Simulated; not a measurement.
# Cu₂O: a changed input and its effect

System: Cu₂O (Cmme, 6 atoms in the cell).
Method of run 1: DFT, PBE, dispersion d3bj, plane waves, PAW, no spin polarisation.

The structure derives from an entry of the Crystallography Open Database. Text and figures count atoms from 1; the logs count them from 0 in places.

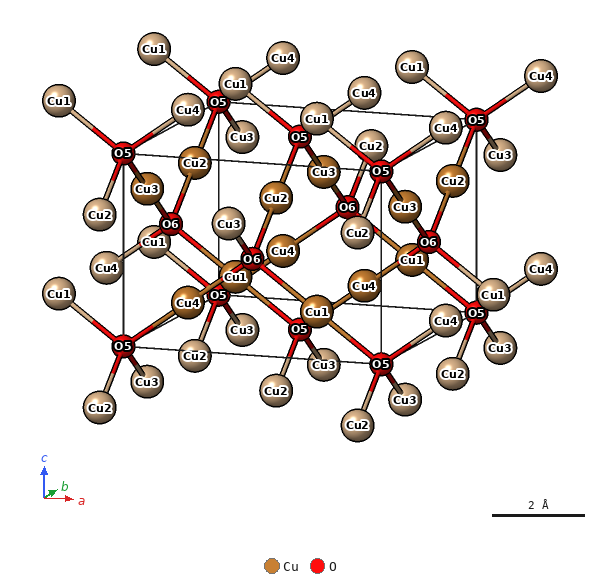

Fig. 1: The structure as given in the input (ball-and-stick view of the cell 2 times as large as that of the calculation, set on its symmetry axes, seen slightly off an axis; neighbours outside the cell are drawn fainter; atoms are numbered from 1 in the order of the input).

Input, run 1:
```yaml
crystal:
  lattice:
    - [4.2982410474, 0.0, -0.0644736157]
    - [0.0, 4.2982410474, 0.0]
    - [-0.0644736157, 0.0, 4.2982410474]
  atoms:
    - { symbol: Cu, position: [0.25, 0.25, 0.25] }
    - { symbol: Cu, position: [0.25, 0.75, 0.75] }
    - { symbol: Cu, position: [0.75, 0.75, 0.25] }
    - { symbol: Cu, position: [0.75, 0.25, 0.75] }
    - { symbol: O, position: [0.0, 0.0, 0.0] }
    - { symbol: O, position: [0.5, 0.5, 0.5] }
basis:
  ecutwfc: 420
kpoints:
  mp_grid: { grid: [12, 12, 12] }
hamiltonian:
  xc: pbe
  dispersion: d3bj
scf:
  occupations: { method: gaussian, width: 0.05 }
output:
  forces: true
  eigenvalues: true
  stress: true
```

Command:
```bash
dft run input.yaml --threads 1 --pin off --max-ram 2560MiB --backend cpu --events-out ev --progress --plain --runs-dir out
```

Hardware: 1 thread of Intel Xeon @ 2.50GHz (Skylake/Cascade Lake), 189 GiB of memory available, shared host.

Output, shortened to warnings, some set-up lines, iterations and results (run 1):
```
Basis set: ecut = 420 eV, 1551 PW (Γ), exchange–correlation on 60×60×60 points (8 copies of the dense FFT grid, shifted against one another)
Symmetry: 8 space group operations
k-points: 301 of 1728
Initial density: superposition of atomic densities (neutral atoms: chi_scale 0, normalization atom), corrected by the library's trained network
[...]
SCF iter   1: F=—  HF=-27634.779526 eV  |F-HF|=—  |Δ(HF+E_count)|=         —  Δρ=1.79e-3  dr2=1.24e-3  ethr=1.77e-3  ⟨swp⟩=6.1  Hψ=58573  notcnv=0  defer=24
SCF iter   2: F=—  HF=-27634.780037 eV  |F-HF|=—  |Δ(HF+E_count)|=   5.12e-4  Δρ=8.28e-4  dr2=3.00e-4  ethr=1.40e-6  ⟨swp⟩=3.0  Hψ=29838  notcnv=0  defer=116
SCF iter   3: F=—  HF=-27634.780199 eV  |F-HF|=—  |Δ(HF+E_count)|=   1.62e-4  Δρ=1.00e-3  dr2=4.73e-4  ethr=3.41e-7  ⟨swp⟩=2.0  Hψ=28295  notcnv=0  defer=41
SCF iter   4: F=—  HF=-27634.780198 eV  |F-HF|=—  |Δ(HF+E_count)|=   7.14e-7  Δρ=2.79e-4  dr2=4.43e-5  ethr=3.41e-7  ⟨swp⟩=2.0  Hψ=21068  notcnv=0  defer=41
SCF iter   5: F=—  HF=-27634.780032 eV  |F-HF|=—  |Δ(HF+E_count)|=   1.66e-4  Δρ=1.36e-4  dr2=1.12e-5  ethr=5.04e-8  ⟨swp⟩=2.0  Hψ=20383  notcnv=0  defer=41
SCF iter   6: F=—  HF=-27634.780035 eV  |F-HF|=—  |Δ(HF+E_count)|=   2.49e-6  Δρ=6.21e-5  dr2=3.01e-6  ethr=1.27e-8  ⟨swp⟩=2.0  Hψ=23480  notcnv=0  defer=41
SCF iter   7: F=—  HF=-27634.780035 eV  |F-HF|=—  |Δ(HF+E_count)|=   9.36e-8  Δρ=3.36e-5  dr2=5.85e-7  ethr=3.42e-9  ⟨swp⟩=2.1  Hψ=22957  notcnv=0  defer=41
SCF iter   8: F=—  HF=-27634.780035 eV  |F-HF|=—  |Δ(HF+E_count)|=   8.48e-8  Δρ=1.69e-5  dr2=1.17e-7  ethr=6.64e-10  ⟨swp⟩=2.0  Hψ=23480  notcnv=0  defer=41
SCF iter   9: F=-27634.780035 eV  HF=-27634.780035 eV  |F-HF|=4.25e-9  |Δ(HF+E_count)|=   6.64e-8  Δρ=7.10e-6  dr2=2.10e-8  ethr=1.14e-10  ⟨swp⟩=6.3  Hψ=50690  notcnv=0
SCF 1 converged in 9 iterations: F = -27634.780035 eV  dr2 = 2.10e-8
SCF converged after 9 iterations
Free energy (F): -27634.780035 eV
Harris-Foulkes:  -27634.780035 eV  (|F-HF|=4.25e-9)
Internal energy: -27634.780035 eV  (E = F + TS)
E sigma→0 (E₀):  -27634.780035 eV
Fermi energy:    10.787714 eV
--- Per-component energies (eV) ---
  E_band       = -1861.803388
  E_kinetic    = 1543.116701
  E_local      = -19927.262194  (includes V_loc(G=0)·N_el)
  E_nonlocal   = 1677.227959
  E_hartree    = 8695.227637
  E_xc         = -497.821021
  E_vxc        = -639.858151  (∫ρ·V_xc dr)
  E_paw        = -6982.733766  (= ΣΔE_a)
  E_vpaw       = -1905.505612  (= ΣTr[D̂ρ^β])
  E_aug_tail   = 0.005663  (compensation charges beyond the density's cutoff)
  E_ewald      = -12140.738663
  E_disp       = -1.802351  (pairwise vdW)
  E_smearing   = -0.000000  (= −TS)
  E_closure    = -0.000000  (closes the sum)
  Σ components = -27634.780035   (vs F -27634.780035, Δ=0.00e0)
--- Forces (eV/Å), atoms counted from 1 ---
  atom   1  Cu     0.00000000     0.00000000    -0.00000000
  atom   2  Cu    -0.00000000     0.00000000     0.00000000
  atom   3  Cu    -0.00000000     0.00000000    -0.00000000
  atom   4  Cu    -0.00000000     0.00000000    -0.00000000
  atom   5  O      0.00000000    -0.42355741     0.00000000
  atom   6  O     -0.00000000     0.42355741    -0.00000000
  max |Σ_I F_I| component: 1.73e-18 eV/Å
--- Stress (GPa, compression-positive) ---
       -3.608176      -0.000000       1.886680
       -0.000000      -3.575081       0.000000
        1.886680       0.000000      -3.608176
  P = ⅓ Tr σ = -3.5971 GPa (-35.971 kbar)
```

The input of run 2 differs as follows (lines with − go, lines with + come):
```diff
-  mp_grid: { grid: [12, 12, 12] }
+  mp_grid: { grid: [8, 8, 8] }
-  dispersion: d3bj
```

Predict how the results change.

The total energies belong to different models, so their difference says nothing on which is more stable or more accurate. The pressure goes from −3.60 to 0.12 GPa. The number of SCF iterations is the same. The irreducible k-points go from 301 to 105. On the same kind of shared host run 2 took about 0.34 times as long.

Output, shortened to warnings, some set-up lines, iterations and results (run 2):
```
Basis set: ecut = 420 eV, 1551 PW (Γ), exchange–correlation on 60×60×60 points (8 copies of the dense FFT grid, shifted against one another)
Symmetry: 8 space group operations
k-points: 105 of 512
Initial density: superposition of atomic densities (neutral atoms: chi_scale 0, normalization atom), corrected by the library's trained network
[...]
SCF iter   1: F=—  HF=-27632.977077 eV  |F-HF|=—  |Δ(HF+E_count)|=         —  Δρ=1.78e-3  dr2=1.21e-3  ethr=1.77e-3  ⟨swp⟩=6.1  Hψ=20469  notcnv=0  defer=4
SCF iter   2: F=—  HF=-27632.977585 eV  |F-HF|=—  |Δ(HF+E_count)|=   5.08e-4  Δρ=8.27e-4  dr2=2.99e-4  ethr=1.38e-6  ⟨swp⟩=3.0  Hψ=10439  notcnv=0  defer=29
SCF iter   3: F=—  HF=-27632.977749 eV  |F-HF|=—  |Δ(HF+E_count)|=   1.64e-4  Δρ=1.00e-3  dr2=4.74e-4  ethr=3.40e-7  ⟨swp⟩=2.0  Hψ=9871  notcnv=0  defer=10
SCF iter   4: F=—  HF=-27632.977744 eV  |F-HF|=—  |Δ(HF+E_count)|=   5.35e-6  Δρ=2.77e-4  dr2=4.38e-5  ethr=3.40e-7  ⟨swp⟩=2.0  Hψ=7350  notcnv=0  defer=10
SCF iter   5: F=—  HF=-27632.977582 eV  |F-HF|=—  |Δ(HF+E_count)|=   1.62e-4  Δρ=1.35e-4  dr2=1.10e-5  ethr=4.98e-8  ⟨swp⟩=2.0  Hψ=7126  notcnv=0  defer=10
SCF iter   6: F=—  HF=-27632.977584 eV  |F-HF|=—  |Δ(HF+E_count)|=   2.48e-6  Δρ=6.14e-5  dr2=2.95e-6  ethr=1.25e-8  ⟨swp⟩=2.0  Hψ=8192  notcnv=0  defer=10
SCF iter   7: F=—  HF=-27632.977584 eV  |F-HF|=—  |Δ(HF+E_count)|=   1.02e-7  Δρ=3.33e-5  dr2=5.77e-7  ethr=3.35e-9  ⟨swp⟩=2.0  Hψ=7951  notcnv=0  defer=10
SCF iter   8: F=—  HF=-27632.977584 eV  |F-HF|=—  |Δ(HF+E_count)|=   8.32e-8  Δρ=1.69e-5  dr2=1.16e-7  ethr=6.55e-10  ⟨swp⟩=2.0  Hψ=8192  notcnv=0  defer=10
SCF iter   9: F=-27632.977584 eV  HF=-27632.977584 eV  |F-HF|=4.12e-9  |Δ(HF+E_count)|=   6.64e-8  Δρ=7.05e-6  dr2=2.07e-8  ethr=1.14e-10  ⟨swp⟩=6.3  Hψ=17792  notcnv=0
SCF 1 converged in 9 iterations: F = -27632.977584 eV  dr2 = 2.07e-8
SCF converged after 9 iterations
Free energy (F): -27632.977584 eV
Harris-Foulkes:  -27632.977584 eV  (|F-HF|=4.12e-9)
Internal energy: -27632.977584 eV  (E = F + TS)
E sigma→0 (E₀):  -27632.977584 eV
Fermi energy:    10.787745 eV
--- Per-component energies (eV) ---
  E_band       = -1861.785157
  E_kinetic    = 1543.119233
  E_local      = -19927.291188  (includes V_loc(G=0)·N_el)
  E_nonlocal   = 1677.237627
  E_hartree    = 8695.251978
  E_xc         = -497.820760
  E_vxc        = -639.857789  (∫ρ·V_xc dr)
  E_paw        = -6982.741475  (= ΣΔE_a)
  E_vpaw       = -1905.519454  (= ΣTr[D̂ρ^β])
  E_aug_tail   = 0.005664  (compensation charges beyond the density's cutoff)
  E_ewald      = -12140.738663
  E_smearing   = -0.000000  (= −TS)
  E_closure    = 0.000000  (closes the sum)
  Σ components = -27632.977584   (vs F -27632.977584, Δ=0.00e0)
--- Forces (eV/Å), atoms counted from 1 ---
  atom   1  Cu    -0.00000000    -0.00000000    -0.00000000
  atom   2  Cu    -0.00000000     0.00000000    -0.00000000
  atom   3  Cu     0.00000000     0.00000000     0.00000000
  atom   4  Cu    -0.00000000    -0.00000000     0.00000000
  atom   5  O      0.00000000    -0.42393706     0.00000000
  atom   6  O     -0.00000000     0.42393706    -0.00000000
  max |Σ_I F_I| component: 3.47e-18 eV/Å
--- Stress (GPa, compression-positive) ---
        0.112011      -0.000000       1.897080
       -0.000000       0.144619      -0.000000
        1.897080      -0.000000       0.112011
  P = ⅓ Tr σ = 0.1229 GPa (1.229 kbar)
```

The two runs side by side:

| quantity | run 1 | run 2 |
| --- | --- | --- |
| outcome | converged | converged |
| free energy per atom (eV) | −4605.7967 | −4605.4963 |
| gap on the mesh (eV) | 0.46 | 0.46 |
| pressure (GPa) | −3.60 | 0.12 |
| largest force (eV/Å) | 0.424 | 0.424 |
| SCF iterations | 9 | 9 |
| irreducible k-points | 301 | 105 |
| plane waves at Γ | 1551 | 1551 |
| wall time (shared host) | 2.8 min | 57 s |
